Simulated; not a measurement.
**Ba7ErBr8F8 (cell with a defect): density, localisation and related maps**

```xyz
24
Lattice="0.0000 -9.0829 0.0000 9.0829 0.0000 0.0000 -4.5415 4.5415 7.5979" Properties=species:S:1:pos:R:3 pbc="T T T"
Er    4.5417   -2.2707    6.4012
Ba    4.5415    2.2708    6.1133
Ba    0.0000   -2.2707    6.1092
Ba   -0.0001    2.2707    6.1429
Ba    2.2718   -4.5402    1.4399
Ba    2.2718   -0.0012    1.4399
Ba    6.8112   -4.5401    1.4400
Ba    6.8112   -0.0013    1.4400
Br    2.3498   -0.0770    4.9550
Br    2.3498   -4.4645    4.9550
Br   -2.3499   -0.0771    4.9550
Br   -2.3499   -4.4644    4.9550
Br    0.0001   -2.2707    2.6261
Br    0.0000   -6.8123    2.7463
Br    4.5415   -2.2707    2.6188
Br    4.5415   -6.8122    2.6260
F     2.3894   -2.2707    7.5804
F     2.2934    2.2707    7.5666
F    -2.3893   -2.2707    7.5806
F    -2.2934    2.2707    7.5666
F     0.0000   -4.5194    7.5657
F     0.0000   -0.0221    7.5657
F     4.5414   -4.4166    7.5885
F     4.5414   -0.1248    7.5885
```

The SCF solution may not be the lowest one; Hubbard U of 6 eV on Er f only; spin-polarised.

Method: DFT PBE+U, scalar-relativistic, plane waves, PAW.

The density is the valence pseudo-density of a PAW calculation; it isn't the true density close to the nuclei.

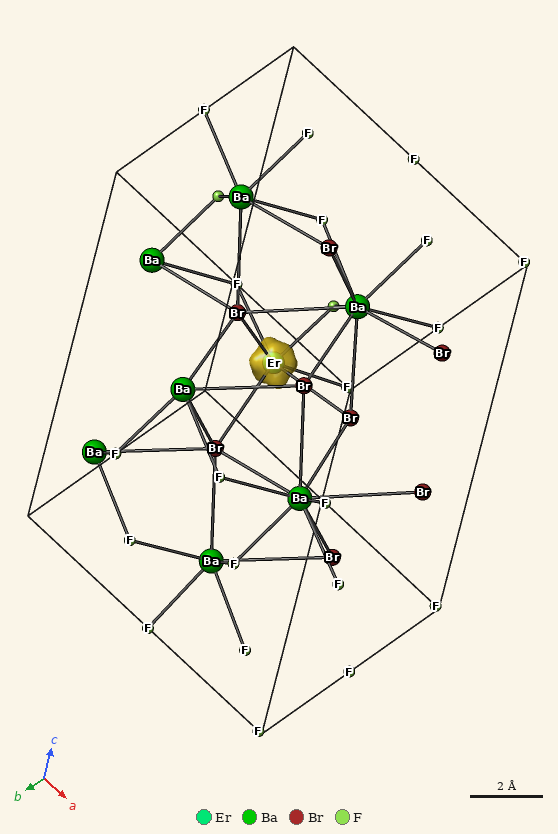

Figure 1. Isosurface of the spin density (up minus down) at +0.4 e/Å³ (yellow), seen at an oblique angle. Sticks mark near contacts.

**Which atoms carry the moments, and with what signs?**

The spin density sits on Er: +2.0 μB in one cell of 24 atoms: a single local moment. The cell of the calculation (24 atoms) carries 2.0 μB of net spin moment.

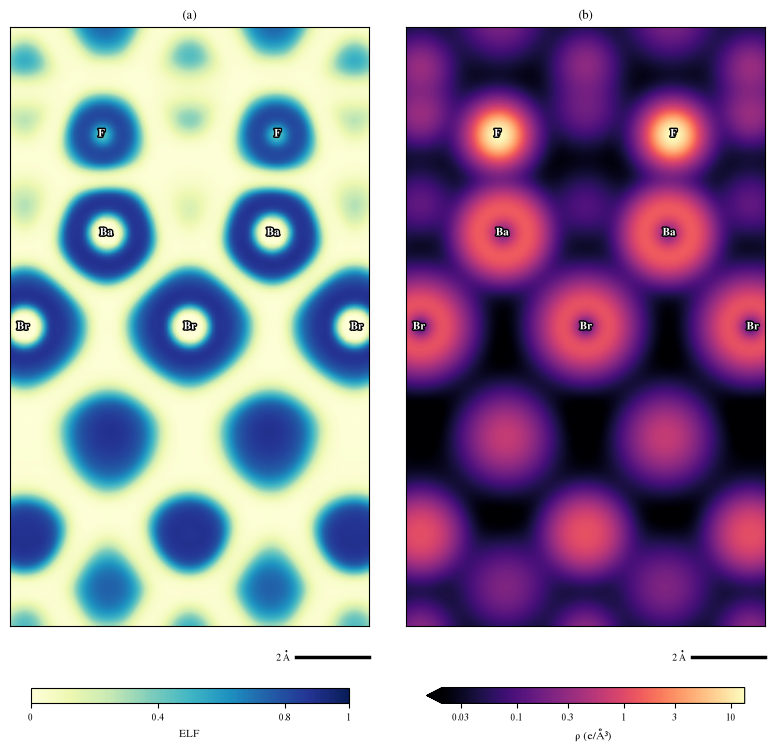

Figure 2. (a) ELF; (b) valence charge density (pseudo) on the (011) plane of the calculation cell.

**Read the bonding off the picture.**

The plane passes through Ba, Br and F nuclei.
Atoms just off the plane (Ba, 0.8 Å away) can leave unmarked features too.
Ba–F (2.70 Å): the density is about 0.23 e/Å³ at the midpoint, with its minimum of 0.19 e/Å³ about 1.5 Å from Ba; the ELF is about 0.15 at the midpoint (an ionic contact with no shared pair).
Ba–Br (3.42 Å): ρ is about 0.1 e/Å³ halfway; the ELF is about 0.10 at the midpoint: an ionic contact with no shared pair.
Between the atoms the lowest density in this plane is 0.01 e/Å³.
The features right at Ba lie inside the PAW spheres, where the map follows smoothed inner orbitals and isn't to be read closely.

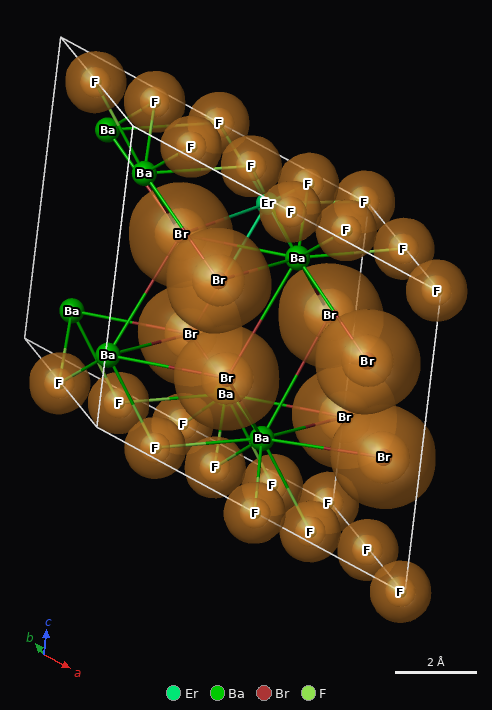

Figure 3. Isosurface of the ELF at 0.75 (orange), seen slightly off an axis. Core shells and regions of very low density are left out. Sticks mark near contacts.

**What do the ELF domains correspond to?**

At this value the surface marks out eight regions wrapped around Br (the valence shell of each) and eight regions wrapped around F (the valence shell of each), counted in one cell of 24 atoms. Regions shared between cells count once. Profiles from the grid: Er–F (2.45 Å): the ELF is about 0.05 at the midpoint; no localised pair shows between them. Ba–F (2.68 Å): the ELF is about 0.15 at the midpoint (a largely ionic contact).

Run time: the PBE+U relaxation behind this (24 atoms in its input) needed 2.1 min of wall time on 8 threads of Arm Neoverse V1, with a peak memory of 3.3 GiB. Command: `dft run input.yaml --threads 8 --pin off --max-ram 14336MiB --backend cpu --events-out ev --progress --plain --runs-dir out`. The host was shared, so the time is rough. The program was a development build.
